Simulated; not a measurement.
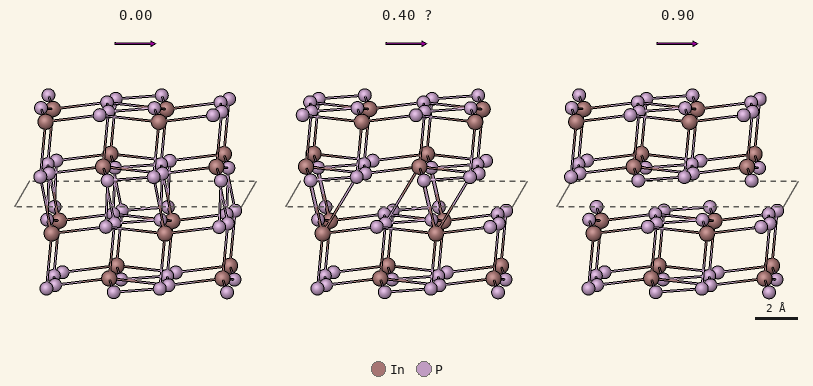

Energy scan for solid InP$_{3}$ (R-3m), in which the crystal above a cut along the (1 0 1) plane of the conventional cell (between a plane of P below and one of P above, 2.21 Å apart) is slid rigidly by fractions of an in-plane lattice vector 5.40 Å long (a generalised stacking fault). One cut stands in each cell, which starts 10.8 Å high; nothing is relaxed, and the dashed outline marks the cut, the arrow on top the direction of slip. A ball-and-stick model of the layers on both sides of the cut, seen from the side, nearly along the cut plane.

Method: DFT PBEsol, scalar-relativistic, plane waves, PAW. (plane-wave cutoff 420 eV; k-point mesh 7 × 7 × 4; occupations gaussian; smearing width 0.15 eV; no spin polarisation). Energies (free energies at the smearing named) are counted from the relaxed crystal.

| slip (fraction of the lattice vector) | γ (mJ/m²) |
| --- | --- |
| 0.00 | 0 |
| 0.10 | 312 |
| 0.20 | 1074 |
| 0.30 | 1341 |
| 0.40 | ? |
| 0.50 | 1024 |
| 0.60 | 1266 |
| 0.70 | 1445 |
| 0.80 | 1030 |
| 0.90 | 310 |

Question: Fill in the missing row.

Answer: A straight line between the two neighbours gives 1182 mJ/m². A cubic through the four nearest rows (0.20, 0.30, 0.50, 0.60) gives, with Lagrange weights, (−0.1667)(1074) + (0.6667)(1341) + (0.6667)(1024) + (−0.1667)(1266) = 1187 mJ/m². The calculation gives 1145 mJ/m², so the cubic is 42 mJ/m² too high and the straight line 37 mJ/m² too high, as the curve bends upwards here.

The whole profile:

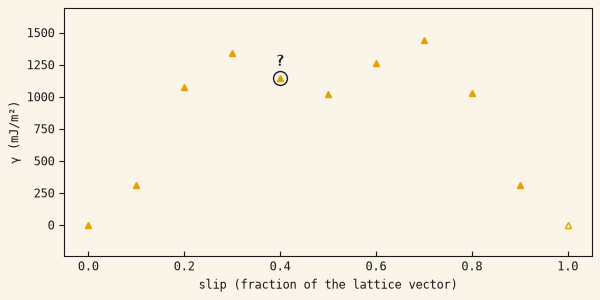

Time and hardware: 10 of the runs behind this (PBEsol single point; inputs of 16 atoms) took 28 to 51 s of wall time each (median 39 s), on 2 threads of Intel Xeon 6975P-C (Granite Rapids). Launch command: `dft run input.yaml --threads 2 --pin off --max-ram 5120MiB --backend cpu --events-out ev --progress --plain --runs-dir out`. The hosts were shared with other jobs. The program was a development build.
